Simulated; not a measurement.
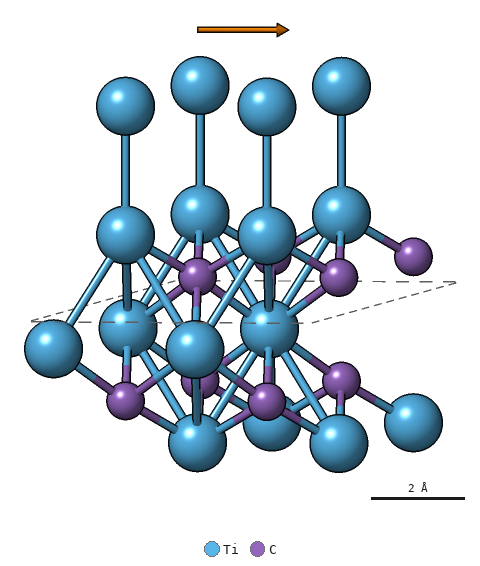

A scan of solid Ti₃C₂ (P6_3/mmc): the crystal above a cut along the (0 0 1) plane of the conventional cell (between a plane of Ti below and one of C above, 1.28 Å apart) is slid rigidly by fractions of an in-plane lattice vector 3.04 Å long (a generalised stacking fault). One cut stands in each cell, which starts 15.0 Å high; nothing is relaxed, and the dashed outline marks the cut, the arrow on top the direction of slip. The picture shows the perfect crystal around the cut (dashed). Style: ball-and-stick. Shown: the layers on both sides of the cut, from the side, nearly along the cut plane.

Theory: DFT PBEsol, scalar-relativistic, plane waves, PAW. (plane-wave cutoff 420 eV; k-point mesh 15 × 15 × 3; occupations gaussian; smearing width 0.15 eV; no spin polarisation). Energies (free energies at the smearing named) are counted from the relaxed crystal.

```
CELL_PARAMETERS angstrom
-3.04209 0.00000 0.00000
-1.52104 -2.63453 0.00000
0.00000 0.00000 14.98465
ATOMIC_POSITIONS crystal
Ti 0.33333 0.33333 0.84379
Ti 0.66667 0.66667 0.34379
Ti 0.66667 0.66667 0.15621
Ti 0.33333 0.33333 0.65621
Ti 0.00000 0.00000 0.00000
Ti 0.00000 0.00000 0.50000
C 0.66667 0.66667 0.91438
C 0.33333 0.33333 0.41438
C 0.66667 0.66667 0.58562
C 0.33333 0.33333 0.08562
```

> What energies does the calculation give (the slip: 0.00, 0.10, 0.20, 0.30, 0.40, 0.60, 0.80, 1.00)?

| slip (fraction of the lattice vector) | γ (mJ/m²) |
| --- | --- |
| 0.00 | 0 |
| 0.10 | 727 |
| 0.20 | 2880 |
| 0.30 | 5879 |
| 0.40 | 8415 |
| 0.60 | 8415 |
| 0.80 | 2880 |
| 1.00 | 0 |

Points that are alike by symmetry were computed once.

The curve starts and ends at zero, since a full lattice vector restores the crystal. Its highest computed point is 8415 mJ/m² at slip 0.40 and 0.60. The points are too sparse to place its extrema closely. Relaxation across the fault would lower the values.

Run times: 5 of the runs behind this (PBEsol single point; inputs of 10 atoms) needed 14 s to 2.1 min of wall time each (median 2 min), on 2 threads of AMD EPYC 7R43 (Zen 3). Launch command: `dft run input.yaml --threads 2 --pin off --max-ram 5120MiB --backend cpu --events-out ev --progress --plain --runs-dir out`. The hosts were shared, and the program was a development build.
